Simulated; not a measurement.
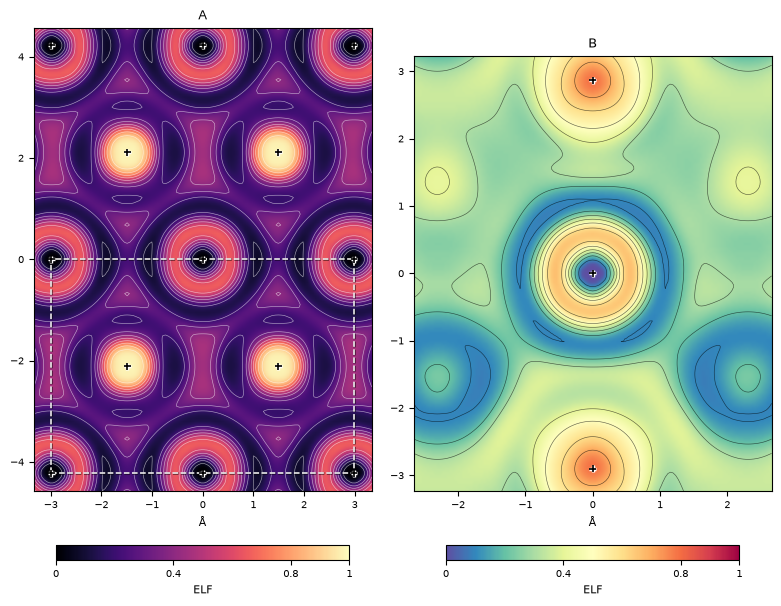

The electron localisation function of 2 systems, each on a plane through atoms (crosses mark nuclei in the plane).

All numbers below come from DFT, PBE, PAW with the program's default frozen-core files, scalar-relativistic.

System 1: TiAu, the (011̄) plane of the calculation cell. Space group Pmma; a structure from a database of computed crystals, not necessarily the ambient phase; with non-collinear spins.

System 2: TiCo, the (110) plane of the calculation cell. Space group Pm-3m; a structure from a database of computed crystals, not necessarily the ambient phase; with non-collinear spins.

```
CELL_PARAMETERS angstrom
2.98611 0.00000 0.00000
0.00000 2.98611 0.00000
0.00000 0.00000 5.97222
ATOMIC_POSITIONS crystal
Ti 0.00000 0.00000 0.00000
Ti 0.00000 0.00000 0.50000
Co 0.50000 0.50000 0.25000
Co 0.50000 0.50000 0.75000
```

Which map belongs to which system?

Answer. Panel A is system 2, TiCo: the plane holds Ti and Co. Ti–Co (2.59 Å): the ELF is about 0.25 at the midpoint (no localised pair shows between them). Panel B is system 1, TiAu: the plane holds Ti and Au.

Cost: of two timed runs behind this (inputs of 4 atoms), the shorter took 30 s of wall time and the longer 96 s, on 2 threads of AMD EPYC 9R45 (Zen 5) or Intel Xeon Platinum 8488C (Sapphire Rapids). The hosts were shared with other jobs. The program was a development build.
